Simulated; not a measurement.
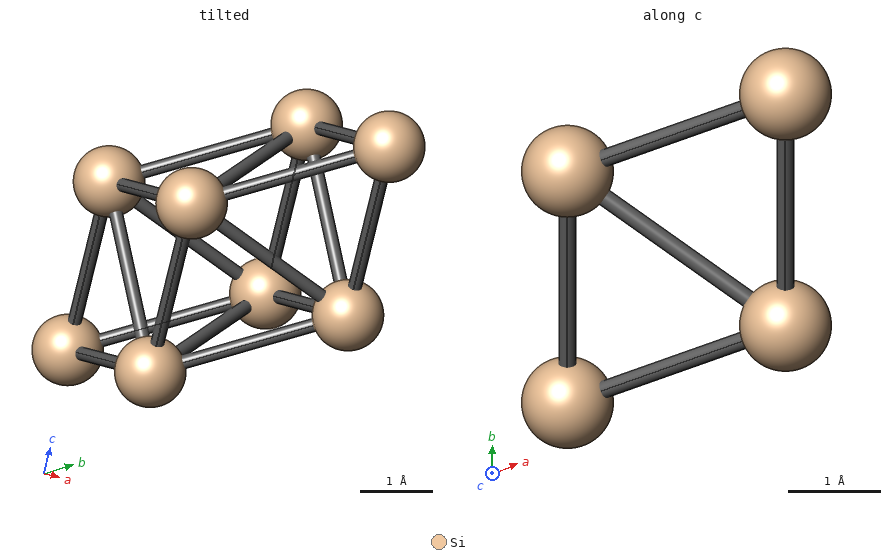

Ball-and-stick representation of a periodic structure, projected slightly off an axis and along the c axis. The parallelepiped is the simulation cell.

Here is the input:
```yaml
crystal:
  lattice:
    - [0.0, 2.0636969842, 2.0636969842]
    - [2.0636969842, 0.0, 2.0636969842]
    - [2.0636969842, 2.0636969842, 0.0]
  atoms:
    - { symbol: Si, position: [0.0, 0.0, 0.0] }
basis:
  ecutwfc: 420
kpoints:
  mp_grid: { grid: [22, 22, 22] }
hamiltonian:
  xc: pbesol
scf:
  occupations: { method: gaussian, width: 0.15 }
output:
  forces: true
  stress: true
  eigenvalues: true
```

Calculation details: DFT PBEsol, scalar-relativistic, plane waves, PAW; an energy cutoff of 420 eV, Brillouin-zone sampling on a 22×22×22 mesh, Gaussian smearing of 0.15 eV, no spin polarisation.

Question: What is the band gap, if any?

Answer: No gap: in this calculation bands cross the Fermi level.

Question: State the hydrostatic pressure.

Answer: The computed pressure is -12.9 GPa (stretched: it would shrink).

Origin of the cell: a structure listed in the Materials Project. The cell was then strained or its atoms displaced on purpose. An electronic-structure calculation with the program was run on it.

At this level of theory the cell isn't at rest (stretched, at -13 GPa), so its distances can differ from those at equilibrium, the more so the softer the solid.

Run time: the PBEsol single point behind this needed 3.5 s (wall time) on one thread (processor not recorded). The program was a development build.
